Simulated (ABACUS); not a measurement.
# Energy of SiC along an even scaling of the cell

System: SiC (P6₃mc, 4 atoms in the cell).
Method: Kohn-Sham DFT of a periodic cell, PBE, PseudoDojo NC SR 0.4.1 PBE standard, no spin polarisation (ABACUS 3.10.1).

The 7 runs differ only in the geometry, by an even scaling of the cell at fixed fractional positions. The structure derives from an entry of the Crystallography Open Database.

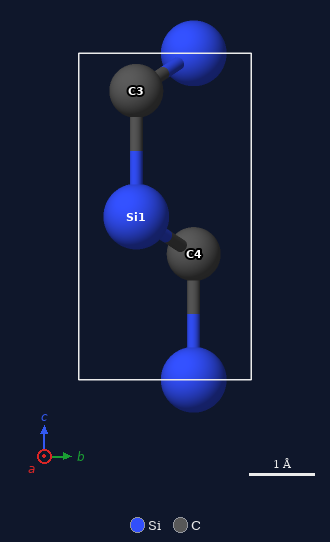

Figure 1. The structure of run 4 (ball-and-stick view of the cell of the calculation, along the a axis; atoms are numbered from 1 in the order of the input).

### The input of run 4
```
INPUT_PARAMETERS
suffix              SiC
calculation         scf
basis_type          pw
pseudo_dir          ./
symmetry            1
dft_functional      pbe
ecutwfc             82
pseudo_rcut         10
nspin               1
nbands              12
ks_solver           dav
smearing_method     fd
smearing_sigma      0.00367493
scf_thr             1e-08
scf_nmax            100
mixing_type         broyden
mixing_beta         0.7
cal_force           1
cal_stress          1
kpar                4
```

### File STRU of run 4
```
ATOMIC_SPECIES
Si 28.0850 Si.upf
C 12.0110 C.upf

LATTICE_CONSTANT
1.8897261246

LATTICE_VECTORS
3.0760000000 0.0000000000 0.0000000000
-1.5380000000 2.6638941420 0.0000000000
0.0000000000 0.0000000000 5.0480000000

ATOMIC_POSITIONS
Direct

Si
0.0
2
0.6666666667 0.3333333333 0.5000000000 1 1 1
0.3333333333 0.6666666667 0.0000000000 1 1 1

C
0.0
2
0.6666666667 0.3333333333 0.8850000000 1 1 1
0.3333333333 0.6666666667 0.3850000000 1 1 1
```

### File KPT of run 4
```
K_POINTS
0
Gamma
10 10 5 0 0 0
```

Command:
```bash
OMP_NUM_THREADS=1 mpirun -np 4 abacus > log
```

Run 3 differs from it as follows:
```diff
-3.0760000000 0.0000000000 0.0000000000
--1.5380000000 2.6638941420 0.0000000000
-0.0000000000 0.0000000000 5.0480000000
+3.0553550827 0.0000000000 0.0000000000
+-1.5276775413 2.6460151191 0.0000000000
+0.0000000000 0.0000000000 5.0141197845
```

### Results, with one run withheld

```tsv
run	volume per atom (Å³)	free energy per atom, from the lowest run given (meV)	pressure (GPa)	gap on the mesh (eV)
1	9.721	45.47	19.42	2.39
2	9.927	24.09	13.65	2.42
3	10.134	?	?	?
4	10.341	1.98	3.66	2.49
5	10.548	0.00	−0.66	2.52
6	10.755	3.33	−4.57	2.53
7	10.961	11.49	−8.13	2.49
```

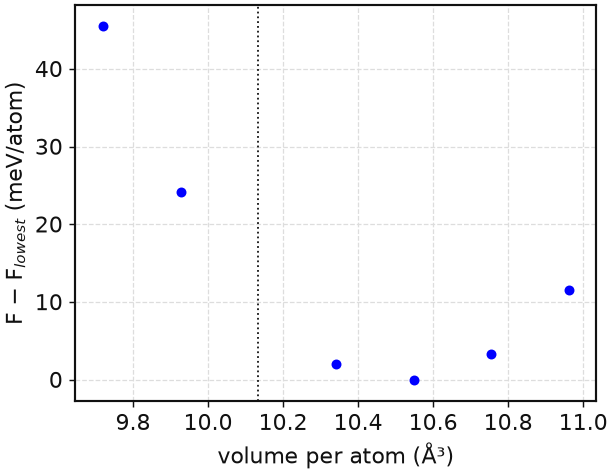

Figure 2. Free energy per atom of the runs given; the dotted line marks run 3.

Estimate the energy of run 3 from the others.

A cubic polynomial in V^(−2/3) (the Birch–Murnaghan form), fitted to the 6 runs given, misses them by at most 0.02 meV per atom. With x = V^(−2/3) − 0.21042 Å⁻², it reads F = 1.5391 + 1519.3 x + 3.6085e+05 x² + 4258.6 x³ (meV per atom). At run 3 it gives 9.79 meV per atom, and the run itself gives 9.81. The slope of the fit gives a pressure −dF/dV of 8.49 GPa there, and the run prints 8.41 GPa. The two needn't agree exactly: the fit is approximate, and the printed stress carries an error of its own. The fit has its minimum at 10.518 Å³ per atom, where V d²F/dV² gives 212 GPa. Cell shape and fractional positions are held, so this is the stiffness under even scaling; the relaxed bulk modulus wasn't computed. The gap on the mesh lies between 2.39 eV (run 1) and 2.53 eV (run 6); run 3 has 2.46 eV. These are gaps of this functional on this mesh, which can miss the band edges; they aren't the measured gap.

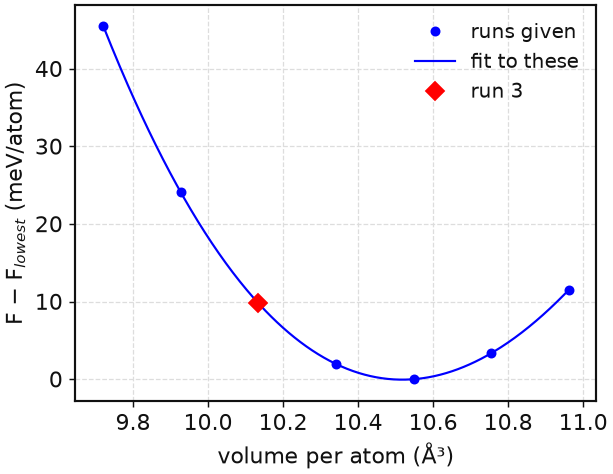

Figure 3. The fit and the withheld run.

### Some lines of the output (run 3)
```
[...]
                          Volume (Bohr^3) = 273.555
                             Volume (A^3) = 40.5367
 E_Fermi        0.7459731641         10.1494855864
 E_Fermi        0.8475167539         11.5310570031
 E_Fermi        0.8211972354         11.1729615829
 E_Fermi        0.8248375164         11.2224901475
 E_Fermi        0.8256176071         11.2331038260
 E_Fermi        0.8258541539         11.2363222103
 E_KS(sigma->0) -41.0742392630       -558.8436949924
 E_Fermi        0.8257879137         11.2354209660
 final etot is -558.84369499 eV
 EFERMI = 11.235420966 eV
 TOTAL-PRESSURE: 84.128765 KBAR
 !FINAL_ETOT_IS -558.8436949923747079 eV
```

Timing: 7 timed runs behind this (PBE equation of state; inputs of 4 atoms) needed 4.2 to 4.8 s of wall time each (median 4.3 s), on 4 MPI ranks of AMD EPYC 9R45 (Zen 5). The hosts were shared with other jobs.
